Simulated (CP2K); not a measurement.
# TiC (Fm-3m) in CP2K: further runs

One crystal, TiC, is run at these levels: PBE; tasks: band structure.

All numbers are computed with CP2K 2026.2; they aren't measurements. Logs are shortened: lines on timing, memory, paths and dates and some standing lists are left out, and cuts for length are marked.

## Step 1: The undisturbed crystal

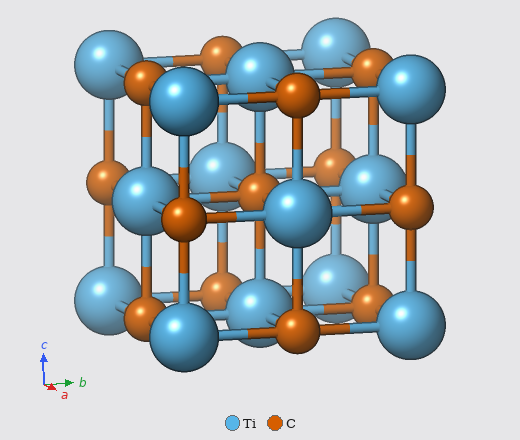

The structure, seen slightly off an axis (titanium blue, carbon orange).

The cell is a database's computed one.

## Step 2: Band structure, PBE (strain_c = 0.02)

Contents of tic_bands.inp:

```
&GLOBAL
  PROJECT tic_bands
  RUN_TYPE ENERGY_FORCE
  PRINT_LEVEL LOW
&END GLOBAL
&FORCE_EVAL
  METHOD QS
  STRESS_TENSOR ANALYTICAL
  &DFT
    BASIS_SET_FILE_NAME BASIS_MOLOPT_UZH
    POTENTIAL_FILE_NAME POTENTIAL_UZH
    &MGRID
      CUTOFF 450
      REL_CUTOFF 60
      NGRIDS 5
    &END MGRID
    &QS
      METHOD GPW
      EPS_DEFAULT 1.0E-9
    &END QS
    &KPOINTS
      SCHEME MONKHORST-PACK 11 11 11
      GAMMA_CENTERED T
      SYMMETRY T
      SYMMETRY_BACKEND SPGLIB
    &END KPOINTS
    &SCF
      SCF_GUESS ATOMIC
      EPS_SCF 1.0E-6
      MAX_SCF 100
      ADDED_MOS 13
      CHOLESKY OFF
      EPS_EIGVAL 1.0E-7
      &DIAGONALIZATION ON
        ALGORITHM STANDARD
      &END DIAGONALIZATION
      &MIXING ON
        METHOD BROYDEN_MIXING
        ALPHA 0.4
        BETA 1.5
        NBUFFER 8
      &END MIXING
      &SMEAR ON
        METHOD FERMI_DIRAC
        ELECTRONIC_TEMPERATURE [K] 580.226
      &END SMEAR
    &END SCF
    &XC
      &XC_FUNCTIONAL PBE
      &END XC_FUNCTIONAL
    &END XC
    &PRINT
      &KPOINTS ON
      &END KPOINTS
      &MULLIKEN ON
      &END MULLIKEN
      &MO ON
        ENERGIES T
        OCCUPATION_NUMBERS T
        &EACH
          QS_SCF 0
        &END EACH
        ADD_LAST NUMERIC
      &END MO
      &LOWDIN ON
      &END LOWDIN
      &HIRSHFELD ON
        SHAPE_FUNCTION DENSITY
      &END HIRSHFELD
      &BAND_STRUCTURE
        FILE_NAME bands.bs
        ADDED_MOS 2
        &KPOINT_SET
          UNITS B_VECTOR
          NPOINTS 10
          SPECIAL_POINT GAMMA 0.00000000 0.00000000 0.00000000
          SPECIAL_POINT L 0.00000000 -0.50000000 0.00000000
          SPECIAL_POINT B1 0.49352813 -0.25323593 0.24676407
        &END KPOINT_SET
        &KPOINT_SET
          UNITS B_VECTOR
          NPOINTS 10
          SPECIAL_POINT B 0.25323593 -0.25323593 0.50000000
          SPECIAL_POINT Z 0.00000000 0.00000000 0.50000000
          SPECIAL_POINT GAMMA 0.00000000 0.00000000 0.00000000
          SPECIAL_POINT X 0.37338203 -0.37338203 0.00000000
        &END KPOINT_SET
        &KPOINT_SET
          UNITS B_VECTOR
          NPOINTS 10
          SPECIAL_POINT Q 0.37338203 -0.25323593 0.37338203
          SPECIAL_POINT F 0.50000000 0.00000000 0.50000000
          SPECIAL_POINT P1 0.37985390 0.00000000 0.62661797
          SPECIAL_POINT Z 0.00000000 0.00000000 0.50000000
        &END KPOINT_SET
        &KPOINT_SET
          UNITS B_VECTOR
          NPOINTS 10
          SPECIAL_POINT L 0.00000000 -0.50000000 0.00000000
          SPECIAL_POINT P 0.00000000 -0.37985390 0.37338203
        &END KPOINT_SET
      &END BAND_STRUCTURE
    &END PRINT
  &END DFT
  &SUBSYS
    &CELL
      A 3.0627889610 0.0000000000 0.0000000000
      B 1.5313944805 2.6524530467 0.0000000000
      C 1.5313944805 0.8841510156 2.5507718490
      PERIODIC XYZ
    &END CELL
    &COORD
      SCALED
      Ti  0.0000000000 0.0000000000 0.0000000000
      C   0.5000000000 0.5000000000 0.5000000000
    &END COORD
    &KIND Ti
      BASIS_SET TZVP-MOLOPT-PBE-GTH-q12
      POTENTIAL GTH-PBE-q12
    &END KIND
    &KIND C
      BASIS_SET TZVP-MOLOPT-PBE-GTH-q4
      POTENTIAL GTH-PBE-q4
    &END KIND
    &PRINT
      &ATOMIC_COORDINATES ON
      &END ATOMIC_COORDINATES
      &CELL ON
      &END CELL
      &SYMMETRY ON
      &END SYMMETRY
    &END PRINT
  &END SUBSYS
  &PRINT
    &FORCES ON
    &END FORCES
    &STRESS_TENSOR ON
    &END STRESS_TENSOR
  &END PRINT
&END FORCE_EVAL
```

Potentials or basis: POTENTIAL_UZH Ti GTH-PBE-q12, C GTH-PBE-q4; TZVP-MOLOPT-PBE-GTH basis.

Started as:

```
$ OMP_NUM_THREADS=1 cp2k.psmp -i tic_bands.inp -o tic_bands.out
```

tic_bands.out:

```text

 CP2K| version string:                                       CP2K version 2026.2
 CP2K| Input file name                                             tic_bands.inp

 GLOBAL| Force Environment number                                              1
 GLOBAL| Basis set file name                                    BASIS_MOLOPT_UZH
 GLOBAL| Potential file name                                       POTENTIAL_UZH
 GLOBAL| MM Potential file name                                     MM_POTENTIAL
 GLOBAL| Coordinate file name                                      __STD_INPUT__
 GLOBAL| Method name                                                        CP2K
 GLOBAL| Project name                                                  tic_bands
 GLOBAL| Run type                                                   ENERGY_FORCE
 GLOBAL| FFT library                                                       FFTW3
 GLOBAL| Diagonalization library                                       ScaLAPACK
 GLOBAL| Cholesky decomposition library                                ScaLAPACK
 GLOBAL| DGEMM library                                                      BLAS
 GLOBAL| Direct generalized diagonalization requested                          F
 GLOBAL| Matrix multiplication library                                 ScaLAPACK
 GLOBAL| Global print level                                                  LOW
 GLOBAL| Total number of message passing processes                             1
 GLOBAL| Number of threads for this process                                    1
 GLOBAL| CPU model name                                                  UNKNOWN

 CELL| Volume [angstrom^3]:                                            20.722225
 CELL| Vector a [angstrom]:       3.063     0.000     0.000   |a| =     3.062789
 CELL| Vector b [angstrom]:       1.531     2.652     0.000   |b| =     3.062789
 CELL| Vector c [angstrom]:       1.531     0.884     2.551   |c| =     3.103760
 CELL| Angle (b,c), alpha [degree]:                                    60.435720
 CELL| Angle (a,c), beta  [degree]:                                    60.435720
 CELL| Angle (a,b), gamma [degree]:                                    60.000000
 CELL| Numerically orthorhombic:                                              NO
 CELL| Periodicity                                                           XYZ

 CELL_REF| Volume [angstrom^3]:                                        20.722225
 CELL_REF| Vector a [angstrom     3.063     0.000     0.000   |a| =     3.062789
 CELL_REF| Vector b [angstrom     1.531     2.652     0.000   |b| =     3.062789
 CELL_REF| Vector c [angstrom     1.531     0.884     2.551   |c| =     3.103760
 CELL_REF| Angle (b,c), alpha [degree]:                                60.435720
 CELL_REF| Angle (a,c), beta  [degree]:                                60.435720
 CELL_REF| Angle (a,b), gamma [degree]:                                60.000000
 CELL_REF| Numerically orthorhombic:                                          NO
 CELL_REF| Periodicity                                                       XYZ
[... 10 lines left out ...]

  Total number of            - Atomic kinds:                                   2
                             - Atoms:                                          2
[... 530 lines left out ...]
 MO| E(Fermi):            0.433159 a.u.         11.786850 eV
 MO| Band gap:            0.147727 a.u.          4.019844 eV

 [... the levels of further k-points ...]

 !-----------------------------------------------------------------------------!
                     Mulliken Population Analysis

 #  Atom  Element  Kind  Atomic population                           Net charge
       1     Ti       1         11.988008                              0.011992
       2     C        2          4.011992                             -0.011992
 # Total charge                             16.000000                 -0.000000

 !-----------------------------------------------------------------------------!

 !-----------------------------------------------------------------------------!
                           Hirshfeld Charges

  #Atom  Element  Kind  Ref Charge     Population                    Net charge
      1       Ti     1      12.000         11.730                         0.270
      2       C      2       4.000          4.270                        -0.270

  Total Charge                                                           -0.000
 !-----------------------------------------------------------------------------!

 LOWDIN POPULATION ANALYSIS

 #  Atom  Element  Kind  Atomic population                           Net charge
       1     Ti       1         12.626784                             -0.626784
       2     C        2          3.373216                              0.626784
 # Total charge                             16.000000                 -0.000000

 KPOINTS| Band Structure Calculation
 KPOINTS| Number of k-point sets                                               4
 KPOINTS| Number of added MOs/bands                                            2
 KPOINTS| Number of k-points in set    1                                      21
 KPOINTS| In units of b-vector [2pi/Bohr]
 KPOINTS| Special point     1       GAMMA     0.000000     0.000000     0.000000
 KPOINTS| Special point     2           L     0.000000    -0.500000     0.000000
 KPOINTS| Special point     3          B1     0.493528    -0.253236     0.246764
 KPOINTS| Number of k-points in set    2                                      31
 KPOINTS| In units of b-vector [2pi/Bohr]
 KPOINTS| Special point     1           B     0.253236    -0.253236     0.500000
 KPOINTS| Special point     2           Z     0.000000     0.000000     0.500000
 KPOINTS| Special point     3       GAMMA     0.000000     0.000000     0.000000
 KPOINTS| Special point     4           X     0.373382    -0.373382     0.000000
 KPOINTS| Number of k-points in set    3                                      31
 KPOINTS| In units of b-vector [2pi/Bohr]
 KPOINTS| Special point     1           Q     0.373382    -0.253236     0.373382
 KPOINTS| Special point     2           F     0.500000     0.000000     0.500000
 KPOINTS| Special point     3          P1     0.379854     0.000000     0.626618
 KPOINTS| Special point     4           Z     0.000000     0.000000     0.500000
 KPOINTS| Number of k-points in set    4                                      11
 KPOINTS| In units of b-vector [2pi/Bohr]
 KPOINTS| Special point     1           L     0.000000    -0.500000     0.000000
 KPOINTS| Special point     2           P     0.000000    -0.379854     0.373382

 ENERGY| Total FORCE_EVAL ( QS ) energy [hartree]            -63.822305520379366

 FORCES| Atomic forces [hartree/bohr]
 FORCES|   Atom     x               y               z               |f|
 FORCES|      1  2.78328005E-14  9.34083910E-15  1.55207322E-14   3.32085710E-14
 FORCES|      2  3.43447956E-15  2.44640376E-15  3.10030238E-15   5.23377646E-15
 FORCES| Sum     3.12672801E-14  1.17872429E-14  1.86210346E-14
 FORCES| Total atomic force                                       3.82534290E-14

 STRESS| Analytical stress tensor [bar]
 STRESS|                        x                   y                   z
 STRESS|      x       -1.74040126815E+04  -3.01938919243E+01  -2.42970962089E+01
 STRESS|      y       -3.01938919243E+01  -1.73693732157E+04  -1.39024742160E+01
 STRESS|      z       -2.42970962089E+01  -1.39024742160E+01  -8.67156982336E+04
 STRESS| 1/3 Trace                                            -4.04963613769E+04
 STRESS| Determinant                                          -2.62137847138E+13

 STRESS| Eigenvectors and eigenvalues of the analytical stress tensor [bar]
 STRESS|                        1                   2                   3
 STRESS| Eigenvalues  -8.67157095423E+04  -1.74214903210E+04  -1.73518842675E+04
 STRESS|      x           0.000350635653      0.865322952018     -0.501214590536
 STRESS|      y           0.000200631510      0.501214550385      0.865323023055
 STRESS|      z           0.999999918401     -0.000403972543      0.000002132641
```

Run time: 1.8 min. Hardware: 1 thread of Arm Neoverse V1, shared host; peak memory 0.31 GiB.

What came out:

- Free energy: -1736.6933 eV
- Pressure: -4.0 GPa
- Band gap on the k mesh: none (metal or under the smearing width)
- Mulliken charges: Ti +0.01; C -0.01 e
- Hirshfeld charges: Ti +0.27; C -0.27 e

Levels at the corners of the path, in eV from the Fermi level:
| point | band 6 | band 7 | band 8 | band 9 | band 10 | band 11 |
| --- | --- | --- | --- | --- | --- | --- |
| Γ | 0.52 | 0.70 | 0.70 | 1.49 | 1.63 | 1.63 |
| L | -5.81 | -3.02 | -2.84 | 2.73 | 2.87 | 3.99 |
| B1 | -3.18 | -3.11 | -2.73 | 2.67 | 2.71 | 3.37 |
| B | -3.18 | -3.11 | -2.73 | 2.67 | 2.71 | 3.37 |
| Z | -5.82 | -2.78 | -2.78 | 2.75 | 2.75 | 3.86 |
| Γ | 0.52 | 0.70 | 0.70 | 1.49 | 1.63 | 1.63 |
| X | -3.48 | -3.35 | -1.86 | 1.48 | 3.00 | 3.67 |
| Q | -3.48 | -3.35 | -1.86 | 1.48 | 3.00 | 3.67 |
| F | -3.45 | -1.61 | -0.18 | 0.00 | 2.58 | 3.37 |
| P1 | -3.48 | -3.34 | -1.65 | 1.29 | 3.03 | 3.69 |
| Z | -5.82 | -2.78 | -2.78 | 2.75 | 2.75 | 3.86 |
| L | -5.81 | -3.02 | -2.84 | 2.73 | 2.87 | 3.99 |
| P | -3.48 | -3.34 | -1.65 | 1.29 | 3.03 | 3.69 |

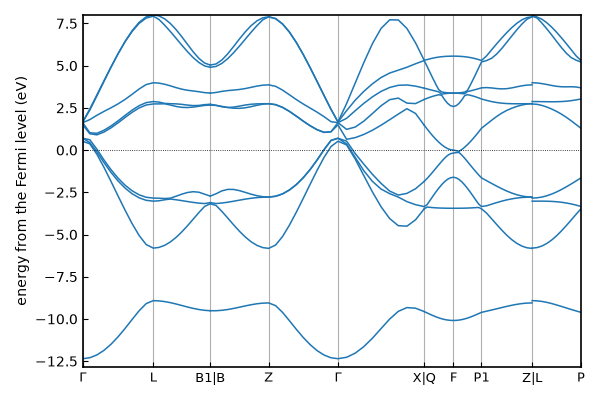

Bands along the path. Deeper bands lie below the picture.

Caveat: Mulliken charges move with the basis; the basis of atomic orbitals isn't converged, which shifts pressures, moduli and gaps.

## Step 3: Band structure, PBE (strain_c = -0.04)

Edit tic_bands.inp of step 2 so:

```diff
@@ -76,4 +76,4 @@
           SPECIAL_POINT GAMMA 0.00000000 0.00000000 0.00000000
-          SPECIAL_POINT L 0.00000000 -0.50000000 0.00000000
-          SPECIAL_POINT B1 0.49352813 -0.25323593 0.24676407
+          SPECIAL_POINT L -0.50000000 -0.50000000 -0.50000000
+          SPECIAL_POINT B1 -0.75708912 -0.24291088 -0.50000000
         &END KPOINT_SET
@@ -82,6 +82,6 @@
           NPOINTS 10
-          SPECIAL_POINT B 0.25323593 -0.25323593 0.50000000
-          SPECIAL_POINT Z 0.00000000 0.00000000 0.50000000
+          SPECIAL_POINT B -0.48582176 -0.24291088 -0.74291088
+          SPECIAL_POINT Z 0.00000000 0.00000000 -0.50000000
           SPECIAL_POINT GAMMA 0.00000000 0.00000000 0.00000000
-          SPECIAL_POINT X 0.37338203 -0.37338203 0.00000000
+          SPECIAL_POINT X -0.75708912 -0.37854456 -0.37854456
         &END KPOINT_SET
@@ -90,6 +90,6 @@
           NPOINTS 10
-          SPECIAL_POINT Q 0.37338203 -0.25323593 0.37338203
-          SPECIAL_POINT F 0.50000000 0.00000000 0.50000000
-          SPECIAL_POINT P1 0.37985390 0.00000000 0.62661797
-          SPECIAL_POINT Z 0.00000000 0.00000000 0.50000000
+          SPECIAL_POINT Q -0.62145544 -0.24291088 -0.62145544
+          SPECIAL_POINT F -0.50000000 0.00000000 -0.50000000
+          SPECIAL_POINT P1 -0.36436632 0.00000000 -0.62145544
+          SPECIAL_POINT Z 0.00000000 0.00000000 -0.50000000
         &END KPOINT_SET
@@ -98,4 +98,4 @@
           NPOINTS 10
-          SPECIAL_POINT L 0.00000000 -0.50000000 0.00000000
-          SPECIAL_POINT P 0.00000000 -0.37985390 0.37338203
+          SPECIAL_POINT L -0.50000000 -0.50000000 -0.50000000
+          SPECIAL_POINT P -0.36436632 -0.36436632 -0.74291088
         &END KPOINT_SET
@@ -108,3 +108,3 @@
       B 1.5313944805 2.6524530467 0.0000000000
-      C 1.5313944805 0.8841510156 2.5507718490
+      C 1.5313944805 0.8841510156 2.4007264462
       PERIODIC XYZ
```

Potentials or basis: POTENTIAL_UZH Ti GTH-PBE-q12, C GTH-PBE-q4; TZVP-MOLOPT-PBE-GTH basis.

Started as:

```
$ OMP_NUM_THREADS=1 cp2k.psmp -i tic_bands.inp -o tic_bands.out
```

It took 2 min on 1 thread of Arm Neoverse V1, shared host; peak memory 0.31 GiB.

It converged, with:

* Free energy: -1736.6476 eV
* Pressure: 12.1 GPa
* Band gap on the k mesh: none (metal or under the smearing width)
* Mulliken charges: Ti -0.05; C +0.05 e
* Hirshfeld charges: Ti +0.27; C -0.27 e

Stress tensor (GPa, compression positive):
```
 7.35  0.00  0.00
 0.00  7.35  0.00
 0.00  0.00 21.55
```

Levels at the corners of the path, in eV from the Fermi level:
```csv
point,band 4,band 5,band 6,band 7,band 8,band 9,band 10,band 11,band 12,band 13
Γ,-32.46,-12.62,0.53,0.53,0.95,1.59,1.59,1.79,1.79,1.92
L,-32.53,-9.00,-6.08,-3.18,-2.79,2.86,3.09,4.31,8.42,8.59
B1,-32.70,-9.66,-3.34,-3.16,-2.86,2.88,2.94,3.68,5.42,5.50
B,-32.70,-9.66,-3.34,-3.16,-2.86,2.88,2.94,3.68,5.42,5.50
Z,-32.57,-8.70,-6.07,-3.33,-3.33,3.17,3.17,4.48,8.51,8.67
Γ,-32.46,-12.62,0.53,0.53,0.95,1.59,1.59,1.79,1.79,1.92
X,-32.62,-9.79,-3.58,-3.44,-1.59,1.27,3.31,4.02,5.59,5.85
Q,-32.62,-9.79,-3.58,-3.44,-1.59,1.27,3.31,4.02,5.59,5.85
F,-32.66,-10.32,-3.48,-1.78,-0.22,0.17,2.81,3.67,3.71,6.15
P1,-32.65,-9.69,-3.71,-3.36,-2.06,1.71,3.26,4.00,5.82,5.83
Z,-32.57,-8.70,-6.07,-3.33,-3.33,3.17,3.17,4.48,8.51,8.67
L,-32.53,-9.00,-6.08,-3.18,-2.79,2.86,3.09,4.31,8.42,8.59
P,-32.65,-9.69,-3.71,-3.36,-2.06,1.71,3.26,4.00,5.82,5.83
```

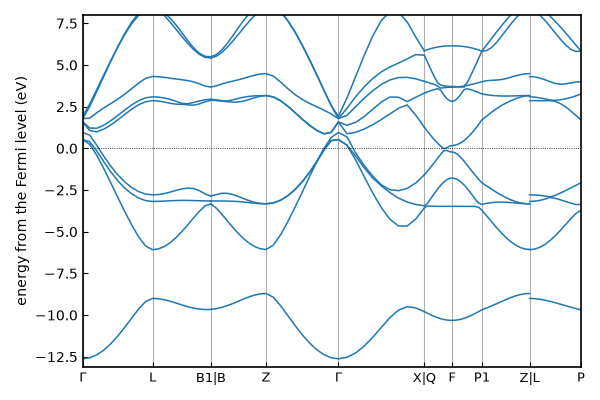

Bands along the path. Deeper bands lie below the picture.

Caveat: Mulliken charges move with the basis; the basis of atomic orbitals isn't converged, which shifts pressures, moduli and gaps.

(Part 1 of 2 ends here.)
